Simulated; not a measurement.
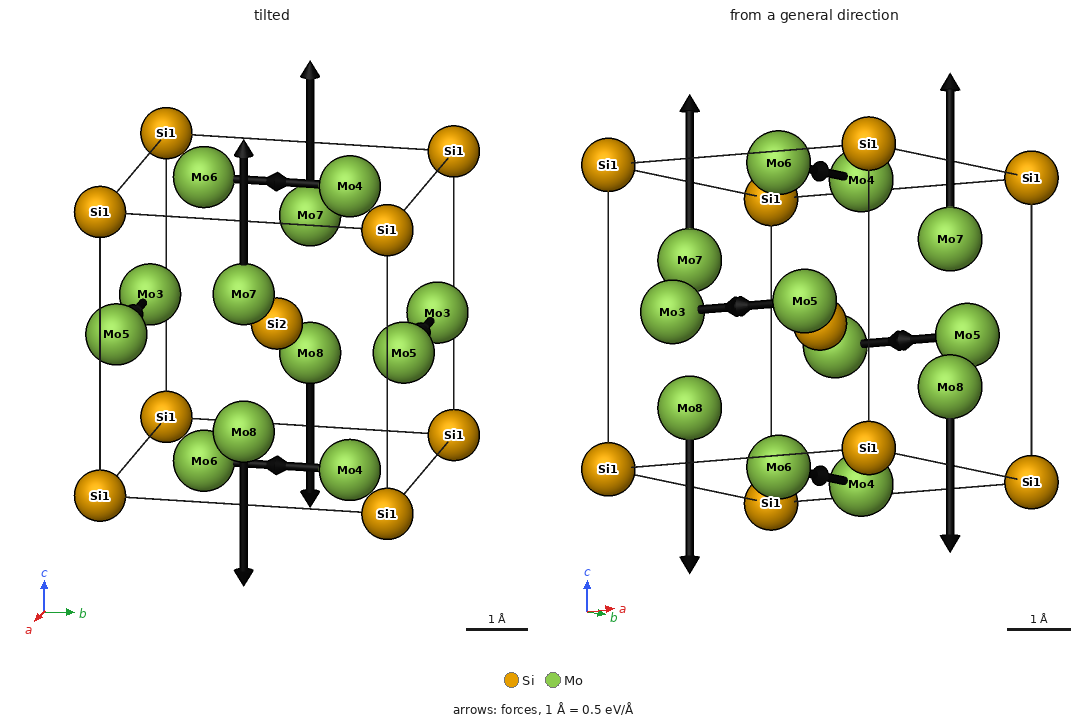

Spheres-only drawing of the structure, looking slightly off an axis and from a general direction. Lines trace the edges of the simulation cell. The arrows are the computed forces on the atoms.

System: SiMo$_{3}$. The calculation used DFT PBE, scalar-relativistic, plane waves, PAW, with plane waves to 420 eV, Brillouin-zone sampling on an 8×8×8 mesh, Gaussian smearing of 0.15 eV, no spin polarisation.

Question: Has this structure been optimised to equilibrium?

Answer: No. The atoms still feel forces of up to about 1.1 eV/Å, far above a usual threshold of 0.01 to 0.03 eV/Å.

Question: Which atom has the biggest force on it?

Answer: Mo7 and Mo8, about 1.1 eV/Å.

Its origin is a structure as deposited in the Crystallography Open Database. The cell was then strained or its atoms displaced on purpose. An electronic-structure calculation with the program was run on it.

The PBE single point behind this (8 atoms in its input) needed 65 s on 2 threads of AMD EPYC 7571, with a peak memory of 0.81 GiB. The host was shared, so the time is rough. The program was a development build.
